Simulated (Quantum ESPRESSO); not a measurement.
Run report: SiTe₂, relaxation of cell and atoms

SiTe₂ (P-3m1, 3 atoms in the cell), computed with Kohn-Sham DFT of a periodic cell, PBEsol with D3(BJ), GBRV 1.5 PBEsol, no spin polarisation (Quantum ESPRESSO 7.5).

The structure derives from a Materials Project entry.

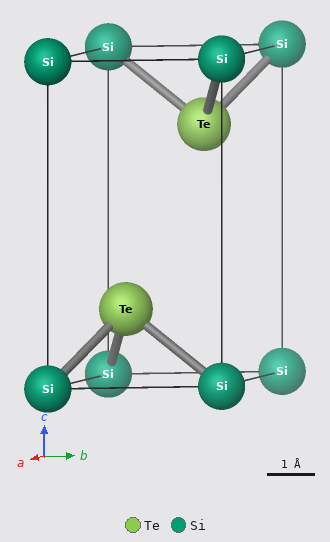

**Figure 1.** The structure (ball-and-stick view of the cell of the calculation, seen at an oblique angle). An atom can appear more than once, as a periodic image. Near neighbours in the periodic cell (some may lie outside the picture): Te has 3 Si at 2.72 Å; Si has 6 Te at 2.72 Å.

### Summary

```tsv
quantity	value
outcome	converged
space group (tolerance 0.01 Å)	P-3m1 (164)
electrons treated	16
free energy	−850.5289 eV
Fermi energy	7.959 eV
gap on the k-point mesh	none (metallic)
pressure	−0.01 GPa
final volume	73.12 Å³
largest force (length of the vector) at the end	0.007 eV/Å
final cell	a = 3.737 Å, b = 3.737 Å, c = 6.046 Å, α = 90.00°, β = 90.00°, γ = 120.00°
hardware	2 threads of Arm Neoverse V1, 24 GiB of memory available, shared host
wall time	4.4 min (CPU time 8.7 min)
peak memory	0.4 GiB
```

### Remarks

Further notes kept with the run: SCF correction compared to forces is large.

### Input
```python
import numpy as np
from ase.calculators.espresso import Espresso, EspressoProfile
from ase.io import read

atoms = read('SiTe2.cif')

input_data = {
    'control': {'calculation': 'scf', 'prefix': 'pwscf', 'outdir': './tmp', 'tprnfor': True, 'tstress': True, 'disk_io': 'low'},
    'system': {'ecutwfc': 45.0, 'ecutrho': 360.0, 'nbnd': 14, 'occupations': 'smearing', 'smearing': 'fd', 'degauss': 0.00367493, 'vdw_corr': 'grimme-d3', 'dftd3_version': 4},
    'electrons': {'conv_thr': 6e-10, 'electron_maxstep': 120, 'mixing_beta': 0.5},
}
pseudopotentials = {'Si': 'si_pbesol_v1.uspp.F.UPF', 'Te': 'te_pbesol_v1.uspp.F.UPF'}
profile = EspressoProfile(command='mpirun -n 2 pw.x -nk 2', pseudo_dir='pseudo')
dft = Espresso(profile=profile, input_data=input_data, pseudopotentials=pseudopotentials, kpts=(8, 8, 4), koffset=(0, 0, 0))
atoms.calc = dft

from ase.optimize import BFGS
from ase.filters import FrechetCellFilter
done = BFGS(FrechetCellFilter(atoms), trajectory='opt.traj').run(fmax=0.02, steps=30)
print('converged', done)
print('cell (A)', np.round(atoms.cell.cellpar(), 5))
print(f'energy {atoms.get_potential_energy():.8f} eV')
print('forces (eV/A)')
print(np.round(atoms.get_forces(), 6))
print('stress (eV/A^3, Voigt)')
print(np.round(atoms.get_stress(), 8))
print(f'Fermi level {dft.get_fermi_level():.4f} eV')
```

### File SiTe2.cif
```
data_SiTe2
_cell_length_a 3.80047037
_cell_length_b 3.80047037
_cell_length_c 7.07908640
_cell_angle_alpha 90.00000000
_cell_angle_beta 90.00000000
_cell_angle_gamma 120.00000000
_space_group_name_H-M_alt 'P1'
_space_group_name_Hall 'P 1'
_space_group_IT_number 1
loop_
_space_group_symop_operation_xyz
'x,y,z'
loop_
_atom_site_label
_atom_site_type_symbol
_atom_site_symmetry_multiplicity
_atom_site_Wyckoff_symbol
_atom_site_fract_x
_atom_site_fract_y
_atom_site_fract_z
_atom_site_occupancy
Te1 Te 1 a 0.6666666667 0.3333333333 0.2265916000 1
Te2 Te 1 a 0.3333333333 0.6666666667 0.7734084000 1
Si1 Si 1 a 0.0000000000 0.0000000000 0.0000000000 1
```

Launched with:
```bash
OMP_NUM_THREADS=1 python run.py
```

### Output
```
Step          Energy          fmax
BFGS:    0     -850.341427        0.719114
BFGS:    1     -850.357113        0.632319
BFGS:    2     -850.417149        0.411015
BFGS:    3     -850.421591        0.339772
BFGS:    4     -850.435548        0.349351
BFGS:    5     -850.440677        0.428081
BFGS:    6     -850.452959        0.599804
BFGS:    7     -850.462495        0.609936
BFGS:    8     -850.495376        0.284297
BFGS:    9     -850.508714        0.265260
BFGS:   10     -850.519930        0.047193
BFGS:   11     -850.520725        0.042696
BFGS:   12     -850.524812        0.084885
BFGS:   13     -850.527630        0.088774
BFGS:   14     -850.528867        0.010898
converged True
cell (A) [  3.73705   3.73705   6.04568  90.       90.      120.     ]
energy -850.52886653 eV
forces (eV/A)
[[ 0.       -0.        0.006813]
 [-0.        0.       -0.006813]
 [ 0.       -0.        0.      ]]
stress (eV/A^3, Voigt)
[-0.00011018 -0.00011018  0.00044714 -0.         -0.         -0.        ]
Fermi level 7.9593 eV
```

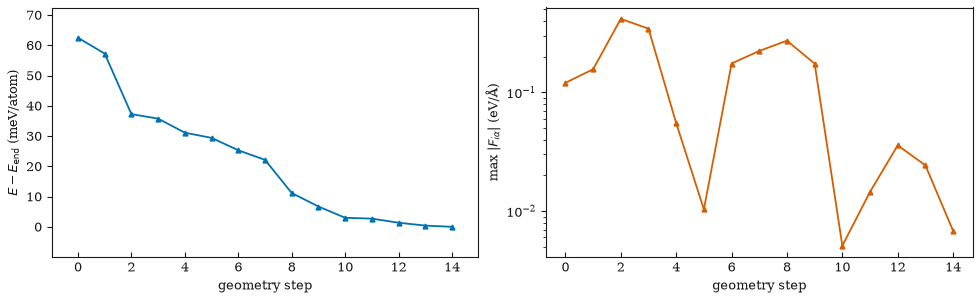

**Figure 2.** Progress of the relaxation, step by step (steps are counted from 0).

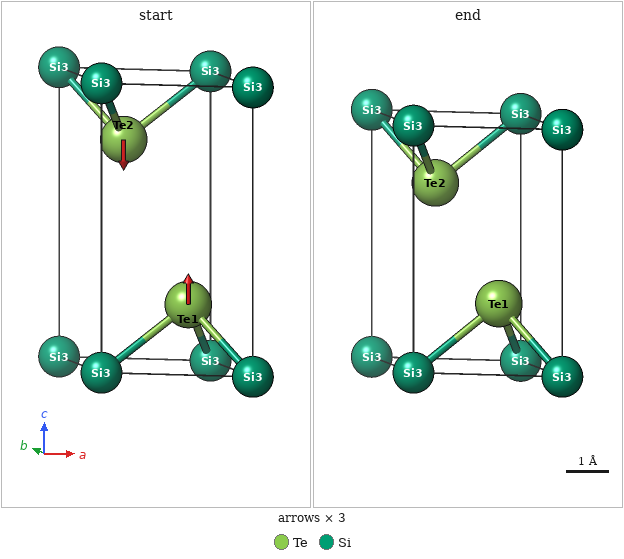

**Figure 3.** Before (left) and after (right) the relaxation, at one scale (ball-and-stick view of the cell of the calculation, seen slightly off an axis). The red arrows give the displacements (without the part carried along by the change of the cell), magnified 3 times. The largest moves relative to the cell, 0.26 Å, are those of Te1 and Te2. Si stays in place. Cell: a = b 3.800 → 3.737 Å (−1.7 %), c 7.079 → 6.046 Å (−14.6 %). Volume −17.4 %. Among the contacts that change: Te1–Si3 2.718 → 2.702 Å. The space group stays P-3m1 (No. 164). Over 14 geometry steps the energy falls by 62.5 meV per atom. The largest force component goes from 0.12 to 0.0068 eV/Å. (Atoms are counted from 1 in the order of the input.)
